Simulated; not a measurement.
## What a change does: single-point calculation on AlCu3

System: AlCu3 (P6₃/mmc, 8 atoms in the cell).
Method of run 1: DFT LDA, scalar-relativistic, plane waves, PAW, no spin polarisation.

The structure derives from a Materials Project entry. Text and figures count atoms from 1; the logs count them from 0 in places.

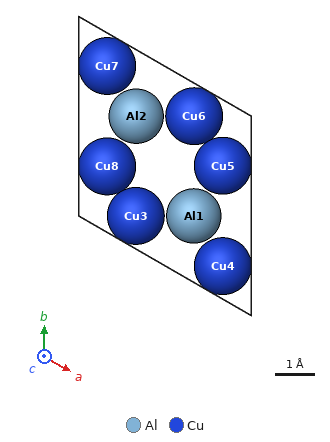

Fig. 1: The structure (spheres-only view of the cell of the calculation, along the c axis; atoms are numbered from 1 in the order of the input).

## Input, run 1
```yaml
crystal:
  lattice:
    - [5.137917364, 0.0, 0.0]
    - [-2.568958682, 4.4495669597, 0.0]
    - [0.0, 0.0, 4.20614006]
  atoms:
    - { symbol: Al, position: [0.6666666667, 0.3333333333, 0.25] }
    - { symbol: Al, position: [0.3333333333, 0.6666666667, 0.75] }
    - { symbol: Cu, position: [0.3310647133, 0.1655323567, 0.75] }
    - { symbol: Cu, position: [0.8344676433, 0.1655323567, 0.75] }
    - { symbol: Cu, position: [0.8344676433, 0.6689352867, 0.75] }
    - { symbol: Cu, position: [0.6689352867, 0.8344676433, 0.25] }
    - { symbol: Cu, position: [0.1655323567, 0.8344676433, 0.25] }
    - { symbol: Cu, position: [0.1655323567, 0.3310647133, 0.25] }
basis:
  ecutwfc: 420
kpoints:
  mp_grid: { grid: [12, 12, 8] }
hamiltonian:
  xc: lda
scf:
  occupations: { method: gaussian, width: 0.1 }
output:
  forces: true
  stress: true
  eigenvalues: true
```

Launched with:
```bash
dft run input.yaml --threads 2 --pin off --max-ram 5120MiB --backend cpu --events-out ev --progress --plain --runs-dir out
```

Hardware: 2 threads of Intel Xeon @ 2.70GHz, 189 GiB of memory available, shared host.

## Output, shortened to warnings, some set-up lines, iterations and results (run 1)
```
Basis set: ecut = 420 eV, 1881 PW (Γ)
Symmetry: 24 space group operations
k-points: 95 of 1152
Initial density: superposition of atomic densities (neutral atoms: chi_scale 0, normalization atom), corrected by the library's trained network
[...]
SCF iter   1: F=—  HF=-40361.700616 eV  |F-HF|=—  |Δ(HF+E_count)|=         —  Δρ=1.60e-2  dr2=9.99e-2  ethr=1.77e-3  ⟨swp⟩=5.2  Hψ=24721  notcnv=0  defer=93
SCF iter   2: F=—  HF=-40361.672236 eV  |F-HF|=—  |Δ(HF+E_count)|=   2.84e-2  Δρ=2.31e-3  dr2=6.18e-3  ethr=8.32e-5  ⟨swp⟩=2.0  Hψ=11680  notcnv=0  defer=476
SCF iter   3: F=—  HF=-40361.670715 eV  |F-HF|=—  |Δ(HF+E_count)|=   1.52e-3  Δρ=2.09e-3  dr2=2.96e-3  ethr=5.15e-6  ⟨swp⟩=2.6  Hψ=10930  notcnv=0  defer=476
SCF iter   4: F=—  HF=-40361.669919 eV  |F-HF|=—  |Δ(HF+E_count)|=   7.96e-4  Δρ=3.96e-4  dr2=2.94e-4  ethr=2.47e-6  ⟨swp⟩=2.0  Hψ=8469  notcnv=0  defer=476
SCF iter   5: F=—  HF=-40361.669835 eV  |F-HF|=—  |Δ(HF+E_count)|=   8.38e-5  Δρ=9.12e-5  dr2=7.17e-6  ethr=2.45e-7  ⟨swp⟩=2.0  Hψ=9696  notcnv=0  defer=476
SCF iter   6: F=—  HF=-40361.669840 eV  |F-HF|=—  |Δ(HF+E_count)|=   4.80e-6  Δρ=3.20e-5  dr2=9.85e-7  ethr=5.97e-9  ⟨swp⟩=2.0  Hψ=9810  notcnv=0  defer=476
SCF iter   7: F=—  HF=-40361.669840 eV  |F-HF|=—  |Δ(HF+E_count)|=   8.13e-9  Δρ=1.21e-5  dr2=1.78e-7  ethr=8.21e-10  ⟨swp⟩=2.4  Hψ=12375  notcnv=0  defer=476
SCF iter   8: F=-40361.669840 eV  HF=-40361.669840 eV  |F-HF|=7.86e-9  |Δ(HF+E_count)|=   3.91e-8  Δρ=2.25e-6  dr2=7.08e-9  ethr=8.33e-11  ⟨swp⟩=8.6  Hψ=27053  notcnv=0
SCF 1 converged in 8 iterations: F = -40361.669840 eV  dr2 = 7.08e-9
SCF converged after 8 iterations
Free energy (F): -40361.669840 eV
Harris-Foulkes:  -40361.669840 eV  (|F-HF|=7.86e-9)
Internal energy: -40361.654496 eV  (E = F + TS)
E sigma→0 (E₀):  -40361.662168 eV
Entropy (-TS):   -0.015344 eV (-1.918 meV/atom)
Fermi energy:    15.132337 eV
--- Per-component energies (eV) ---
  E_band       = -2328.329090
  E_kinetic    = 1854.746310
  E_local      = -27993.222545  (includes V_loc(G=0)·N_el)
  E_nonlocal   = 2376.251871
  E_hartree    = 12449.036882
  E_xc         = -618.791257
  E_vxc        = -759.190659  (∫ρ·V_xc dr)
  E_paw        = -10437.618200  (= ΣΔE_a)
  E_vpaw       = -2704.985551  (= ΣTr[D̂ρ^β])
  E_aug_tail   = 0.001206  (compensation charges beyond the density's cutoff)
  E_ewald      = -17994.868155
  E_core_change = 2.809394  (= ΣΔE_core)
  E_smearing   = -0.015344  (= −TS)
  E_closure    = -0.000000  (closes the sum)
  Σ components = -40361.669840   (vs F -40361.669840, Δ=0.00e0)
--- Forces (eV/Å), atoms counted from 1 ---
  atom   1  Al     0.00000000    -0.00000000     0.00000000
  atom   2  Al    -0.00000000     0.00000000     0.00000000
  atom   3  Cu    -0.04042756    -0.02334086     0.00000000
  atom   4  Cu     0.04042756    -0.02334086     0.00000000
  atom   5  Cu    -0.00000000     0.04668173     0.00000000
  atom   6  Cu     0.04042756     0.02334086     0.00000000
  atom   7  Cu    -0.04042756     0.02334086     0.00000000
  atom   8  Cu     0.00000000    -0.04668173     0.00000000
  max |Σ_I F_I| component: 3.47e-17 eV/Å
--- Stress (GPa, compression-positive) ---
       -5.836554       0.000000       0.000000
        0.000000      -5.836554       0.000000
        0.000000       0.000000      -6.999538
  P = ⅓ Tr σ = -6.2242 GPa (-62.242 kbar)
```

For run 2 the input was changed thus:
```diff
-  ecutwfc: 420
+  ecutwfc: 500
-  xc: lda
+  xc: r2scan
```

What does this change do to the results?

The total energies belong to different methods, so their difference says nothing on which is more stable or more accurate. The pressure goes from −6.22 to 0.43 GPa. The largest force goes from 0.047 to 0.003 eV/Å. The functional changes from LDA to r2SCAN. The number of SCF iterations is the same. The plane waves at Γ go from 1881 to 2427. On the same kind of shared host run 2 took about 1.9 times as long.

## Output, shortened to warnings, some set-up lines, iterations and results (run 2)
```
Basis set: ecut = 500 eV, 2427 PW (Γ), exchange–correlation on 160×160×128 points (64 copies of the dense FFT grid, shifted against one another)
Symmetry: 24 space group operations
k-points: 95 of 1152
Initial density: superposition of atomic densities (neutral atoms: chi_scale 0, normalization atom), corrected by the library's trained network
[...]
SCF iter   1: F=—  HF=-40869.948220 eV  |F-HF|=—  |Δ(HF+E_count)|=         —  Δρ=3.68e-2  dr2=7.95e-1  dr2_τ=1.57e-2  ethr=1.77e-3  ⟨swp⟩=5.1  Hψ=24575  notcnv=0  defer=81
SCF iter   2: F=—  HF=-40869.911895 eV  |F-HF|=—  |Δ(HF+E_count)|=   3.63e-2  Δρ=1.45e-2  dr2=8.53e-2  dr2_τ=6.79e-3  ethr=6.62e-4  ⟨swp⟩=2.0  Hψ=11688  notcnv=0  defer=476
SCF iter   3: F=—  HF=-40869.849213 eV  |F-HF|=—  |Δ(HF+E_count)|=   6.27e-2  Δρ=7.70e-3  dr2=5.07e-2  dr2_τ=2.15e-4  ethr=7.11e-5  ⟨swp⟩=2.0  Hψ=12407  notcnv=0  defer=476
SCF iter   4: F=—  HF=-40869.836402 eV  |F-HF|=—  |Δ(HF+E_count)|=   1.28e-2  Δρ=1.28e-3  dr2=2.46e-3  dr2_τ=3.72e-5  ethr=4.23e-5  ⟨swp⟩=1.2  Hψ=8062  notcnv=0  defer=476
SCF iter   5: F=—  HF=-40869.837070 eV  |F-HF|=—  |Δ(HF+E_count)|=   6.68e-4  Δρ=5.54e-4  dr2=5.32e-4  dr2_τ=4.25e-6  ethr=2.05e-6  ⟨swp⟩=2.0  Hψ=9912  notcnv=0  defer=476
SCF iter   6: F=—  HF=-40869.836927 eV  |F-HF|=—  |Δ(HF+E_count)|=   1.43e-4  Δρ=2.52e-4  dr2=5.61e-5  dr2_τ=2.24e-7  ethr=4.43e-7  ⟨swp⟩=2.0  Hψ=9800  notcnv=0  defer=476
SCF iter   7: F=—  HF=-40869.836910 eV  |F-HF|=—  |Δ(HF+E_count)|=   1.62e-5  Δρ=4.58e-5  dr2=1.18e-6  dr2_τ=1.59e-8  ethr=4.68e-8  ⟨swp⟩=2.0  Hψ=9603  notcnv=0  defer=476
SCF iter   8: F=-40869.836910 eV  HF=-40869.836910 eV  |F-HF|=6.85e-9  |Δ(HF+E_count)|=   5.83e-9  Δρ=4.98e-6  dr2=1.30e-8  dr2_τ=3.62e-10  ethr=8.33e-11  ⟨swp⟩=7.2  Hψ=29632 …
SCF 1 converged in 8 iterations: F = -40869.836910 eV  dr2 = 1.30e-8
SCF converged after 8 iterations
Free energy (F): -40869.836910 eV
Harris-Foulkes:  -40869.836910 eV  (|F-HF|=6.85e-9)
Internal energy: -40869.822180 eV  (E = F + TS)
E sigma→0 (E₀):  -40869.829545 eV
Entropy (-TS):   -0.014730 eV (-1.841 meV/atom)
Fermi energy:    15.330314 eV
--- Per-component energies (eV) ---
  E_band       = -2465.874177
  E_kinetic    = 1848.793720
  E_local      = -28033.084151  (includes V_loc(G=0)·N_el)
  E_nonlocal   = 2379.790370
  E_hartree    = 12517.779102
  E_xc         = -580.831040
  E_vxc        = -818.757672  (∫ρ·V_xc dr)
  E_paw        = -11005.476005  (= ΣΔE_a)
  E_vpaw       = -2936.009172  (= ΣTr[D̂ρ^β])
  E_aug_tail   = 0.000843  (compensation charges beyond the density's cutoff)
  E_vtau       = 57.813199  (kinetic-family band-sum trace: ∫τ·v_τ [+ j·A + Jᵃ·Aᵃ] dr)
  E_ewald      = -17994.868155
  E_core_change = -1.926864  (= ΣΔE_core)
  E_smearing   = -0.014730  (= −TS)
  E_closure    = -0.000000  (closes the sum)
  Σ components = -40869.836910   (vs F -40869.836910, Δ=0.00e0)
--- Forces (eV/Å), atoms counted from 1 ---
  atom   1  Al     0.00000000    -0.00000000     0.00000000
  atom   2  Al    -0.00000000     0.00000000     0.00000000
  atom   3  Cu    -0.00264404    -0.00152654     0.00000000
  atom   4  Cu     0.00264404    -0.00152654     0.00000000
  atom   5  Cu    -0.00000000     0.00305308     0.00000000
  atom   6  Cu     0.00264404     0.00152654     0.00000000
  atom   7  Cu    -0.00264404     0.00152654     0.00000000
  atom   8  Cu     0.00000000    -0.00305308     0.00000000
  max |Σ_I F_I| component: 9.11e-18 eV/Å
--- Stress (GPa, compression-positive) ---
        0.914714       0.000000       0.000000
        0.000000       0.914714       0.000000
        0.000000       0.000000      -0.544618
  P = ⅓ Tr σ = 0.4283 GPa (4.283 kbar)
```

## The two runs side by side

| quantity | run 1 | run 2 |
| --- | --- | --- |
| outcome | converged | converged |
| free energy per atom (eV) | −5045.2087 | −5108.7296 |
| energy per atom, smearing taken to zero (eV) | −5045.2078 | −5108.7287 |
| gap on the mesh (eV) | 0.00 | 0.00 |
| pressure (GPa) | −6.22 | 0.43 |
| largest force (eV/Å) | 0.047 | 0.003 |
| SCF iterations | 8 | 8 |
| irreducible k-points | 95 | 95 |
| plane waves at Γ | 1881 | 2427 |
| wall time (shared host) | 23 s | 44 s |

For run 1: The cell is under a tension of 6.2 GPa at this level, so it is not at its volume of zero pressure.
